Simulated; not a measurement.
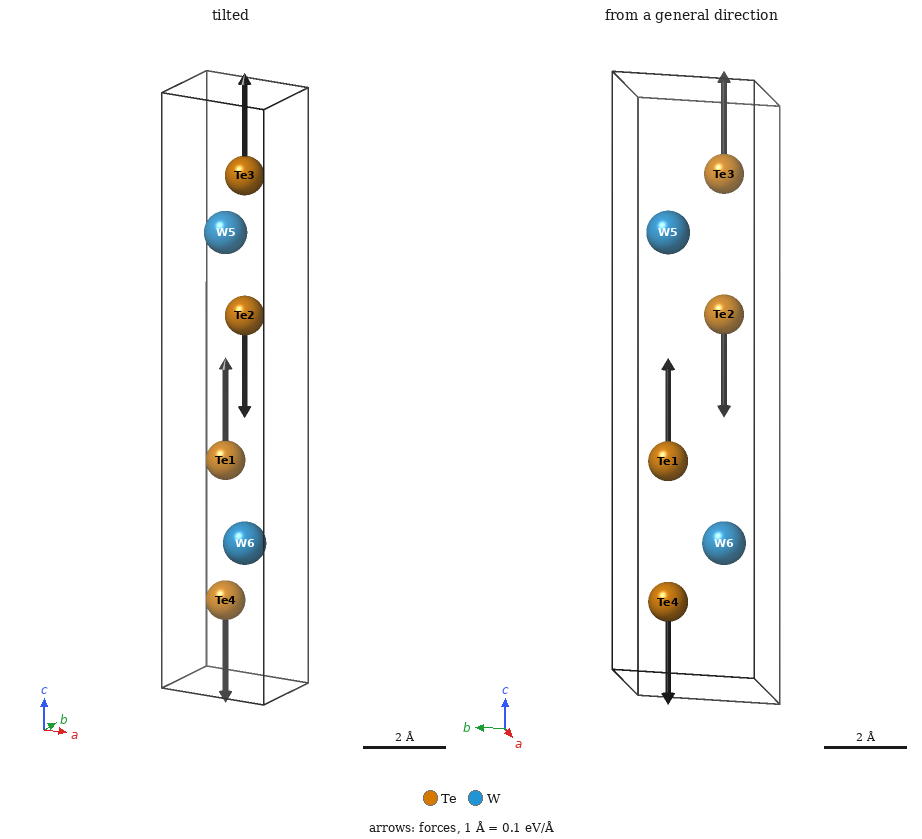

The figure gives a spheres-only picture of the atoms, viewed slightly off an axis and from a general direction. Thin lines show the simulation cell, with boundary atoms drawn in all their periodic places. The arrows are the computed forces on the atoms.

System: Te$_{2}$W. Calculation details: DFT, PBE, plane waves, PAW; 420 eV cutoff, k-point mesh 12×12×2, Fermi-Dirac smearing of 0.02 eV, no spin polarisation.

Does the picture show a structure at its energy minimum?

No. The atoms still feel forces of up to about 0.21 eV/Å, far above a usual threshold of 0.01 to 0.03 eV/Å.

Find the atom with the largest force.

All Te atoms, about 0.21 eV/Å.

Provenance: a structure listed in the Materials Project. The cell was then strained or its atoms displaced on purpose. The program was used for an electronic-structure calculation on it.

Timing: the PBE single point behind this (6 atoms in its input) needed 7.5 s of wall time on 4 threads of Intel Xeon Platinum 8259CL (Skylake/Cascade Lake), with a peak memory of 0.69 GiB. The host was shared with other jobs. The program was a development build.
